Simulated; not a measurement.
## TiAl: 6 runs along one coordinate

System: TiAl (2 atoms in the cell).
Method: DFT r2SCAN, scalar-relativistic, plane waves, PAW, no spin polarisation.

The 6 runs differ only in the geometry, by a shift of atoms along one path in a fixed cell. The shift s is measured from run 4: Al2 moves along the Cartesian direction (−1.00, 0.00, 0.00). The structure derives from an entry of the Crystallography Open Database.

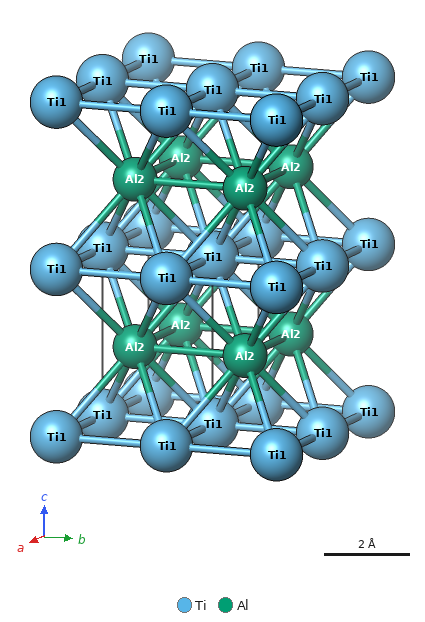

Figure 1. The structure of run 4 (ball-and-stick view of the cell of the calculation, repeated 2 × 2 × 2, seen slightly off an axis; atoms are numbered from 1 in the order of the input). An atom can appear more than once, as a periodic image.

**Input of run 4**
```yaml
crystal:
  lattice:
    - [2.8373, 0.0, 0.0]
    - [0.0, 2.8373, 0.0]
    - [0.0, 0.0, 4.0591]
  atoms:
    - { symbol: Ti, position: [0.0, 0.0, 0.0] }
    - { symbol: Al, position: [0.4867832094, 0.5, 0.5] }
basis:
  ecutwfc: 500
kpoints:
  mp_grid: { grid: [16, 16, 12] }
hamiltonian:
  xc: r2scan
scf:
  occupations: { method: gaussian, width: 0.15 }
output:
  forces: true
  stress: true
  eigenvalues: true
```

Command:
```bash
dft run input.yaml --threads 1 --pin off --max-ram 2560MiB --backend cpu --events-out ev --progress --plain --runs-dir out
```

Run 3 differs from it as follows:
```diff
-    - { symbol: Al, position: [0.4867832094, 0.5, 0.5] }
+    - { symbol: Al, position: [0.4911888063, 0.5, 0.5] }
```

**Results, with one run withheld**

| run | shift s of Al2 (Å) | free energy per atom, from the lowest run given (meV) | pressure (GPa) | force along the path (eV/Å) |
| --- | --- | --- | --- | --- |
| 1 | −0.1375 | 11.69 | −1.78 | 0.474 |
| 2 | −0.0250 | 0.00 | −2.03 | −0.060 |
| 3 | −0.0125 | ? | ? | ? |
| 4 | 0.0000 | 1.49 | −2.00 | −0.179 |
| 5 | 0.0250 | 4.46 | −1.93 | −0.297 |
| 6 | 0.0500 | 8.92 | −1.84 | −0.415 |

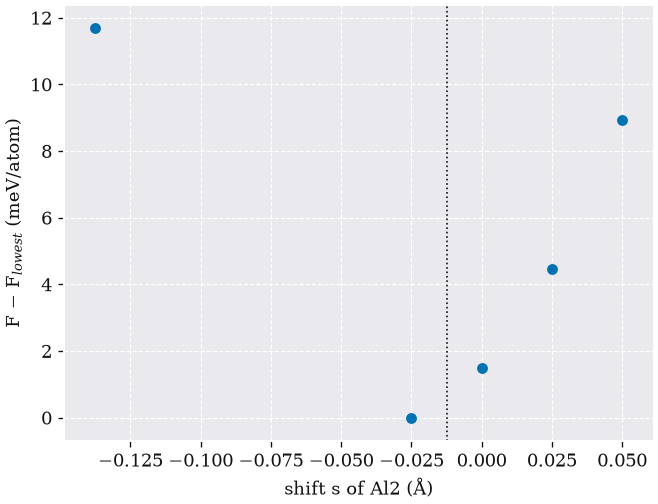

Figure 2. Free energy per atom of the runs given; the dotted line marks run 3.

Fit the runs given and predict run 3.

A cubic polynomial in the coordinate, fitted to the 5 runs given, misses them by under 0.01 meV per atom. With x = s + 0.0175, it reads F = 0.29101 + 47.625 x + 1188.3 x² − 1.2569 x³ (meV per atom). At run 3 it gives 0.56 meV per atom, and the run itself gives 0.56. The slope of the fit gives a force −dF/ds of −0.119 eV/Å along the path (summed over the atoms that move), and the printed forces give −0.119 eV/Å. The fit has its minimum at s = −0.0375 Å.

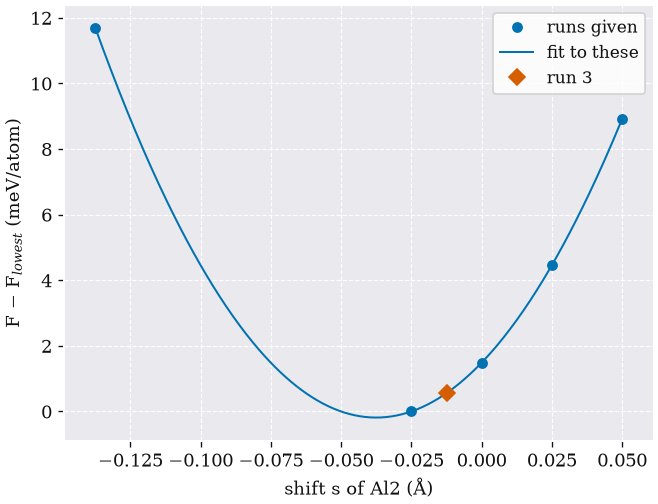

Figure 3. The fit and the withheld run.

**Output, shortened to warnings, some set-up lines, iterations and results (run 3)**
```
Basis set: ecut = 500 eV, 831 PW (Γ), exchange–correlation on 96×96×120 points (64 copies of the dense FFT grid, shifted against one another)
Symmetry: 4 space group operations
k-points: 567 of 3072 (time reversal used)
Initial density: superposition of atomic densities (neutral atoms: chi_scale 0, normalization atom), corrected by the library's trained network
[...]
SCF iter   1: F=—  HF=-3045.660448 eV  |F-HF|=—  |Δ(HF+E_count)|=         —  Δρ=1.17e-2  dr2=4.00e-2  dr2_τ=1.80e-2  ethr=1.77e-3  ⟨swp⟩=4.9  Hψ=34226  notcnv=0
SCF iter   2: F=—  HF=-3045.688770 eV  |F-HF|=—  |Δ(HF+E_count)|=   2.83e-2  Δρ=3.94e-3  dr2=3.45e-3  dr2_τ=6.39e-4  ethr=2.66e-4  ⟨swp⟩=2.6  Hψ=17288  notcnv=0  defer=62
SCF iter   3: F=—  HF=-3045.689133 eV  |F-HF|=—  |Δ(HF+E_count)|=   3.64e-4  Δρ=1.87e-3  dr2=8.18e-4  dr2_τ=4.42e-5  ethr=2.30e-5  ⟨swp⟩=2.3  Hψ=8674  notcnv=0  defer=62
SCF iter   4: F=—  HF=-3045.689441 eV  |F-HF|=—  |Δ(HF+E_count)|=   3.08e-4  Δρ=8.17e-4  dr2=2.24e-4  dr2_τ=1.80e-5  ethr=5.45e-6  ⟨swp⟩=2.8  Hψ=10418  notcnv=0  defer=62
SCF iter   5: F=—  HF=-3045.689449 eV  |F-HF|=—  |Δ(HF+E_count)|=   7.48e-6  Δρ=1.65e-4  dr2=3.58e-6  dr2_τ=3.54e-7  ethr=1.49e-6  ⟨swp⟩=2.2  Hψ=8167  notcnv=0  defer=62
SCF iter   6: F=—  HF=-3045.689450 eV  |F-HF|=—  |Δ(HF+E_count)|=   1.51e-6  Δρ=1.40e-5  dr2=3.36e-8  dr2_τ=1.02e-9  ethr=6.67e-10  ⟨swp⟩=3.2  Hψ=26908  notcnv=0
SCF iter   7: F=-3045.689450 eV  HF=-3045.689450 eV  |F-HF|=5.14e-10  |Δ(HF+E_count)|=   1.40e-8  Δρ=2.77e-6  dr2=1.74e-9  dr2_τ=4.79e-11  ethr=2.24e-10  ⟨swp⟩=2.0  Hψ=20265  …
SCF 1 converged in 7 iterations: F = -3045.689450 eV  dr2 = 1.74e-9
SCF converged after 7 iterations
Free energy (F): -3045.689450 eV
Harris-Foulkes:  -3045.689450 eV  (|F-HF|=5.14e-10)
Internal energy: -3045.671326 eV  (E = F + TS)
E sigma→0 (E₀):  -3045.680388 eV
Entropy (-TS):   -0.018124 eV (-9.062 meV/atom)
Fermi energy:    10.885613 eV
--- Per-component energies (eV) ---
  E_band       = -180.279621
  E_kinetic    = 296.433806
  E_local      = -1074.928518  (includes V_loc(G=0)·N_el)
  E_nonlocal   = 17.776150
  E_hartree    = 459.391646
  E_xc         = -130.041580
  E_vxc        = -164.427662  (∫ρ·V_xc dr)
  E_paw        = -1530.418634  (= ΣΔE_a)
  E_vpaw       = -184.238431  (= ΣTr[D̂ρ^β])
  E_aug_tail   = 0.000091  (compensation charges beyond the density's cutoff)
  E_vtau       = 10.322108  (kinetic-family band-sum trace: ∫τ·v_τ [+ j·A + Jᵃ·Aᵃ] dr)
  E_ewald      = -1083.570722
  E_core_change = -0.313565  (= ΣΔE_core)
  E_smearing   = -0.018124  (= −TS)
  E_closure    = 0.000000  (closes the sum)
  Σ components = -3045.689450   (vs F -3045.689450, Δ=0.00e0)
--- Forces (eV/Å), atoms counted from 1 ---
  atom   1  Ti    -0.11908358     0.00000000     0.00000000
  atom   2  Al     0.11908878     0.00000000     0.00000000
  max |Σ_I F_I| component: 5.20e-6 eV/Å
--- Stress (GPa, compression-positive) ---
       -2.310216       0.000000       0.000000
        0.000000      -2.300446       0.000000
        0.000000       0.000000      -1.440023
  P = ⅓ Tr σ = -2.0169 GPa (-20.169 kbar)
```

Timing: 6 timed runs behind this (r2SCAN single point; inputs of 2 atoms) took 84 s to 1.7 min of wall time each (median 90 s), on one thread of Intel Xeon at 2.5 GHz (Skylake/Cascade Lake). The hosts were shared, and the program was a development build.
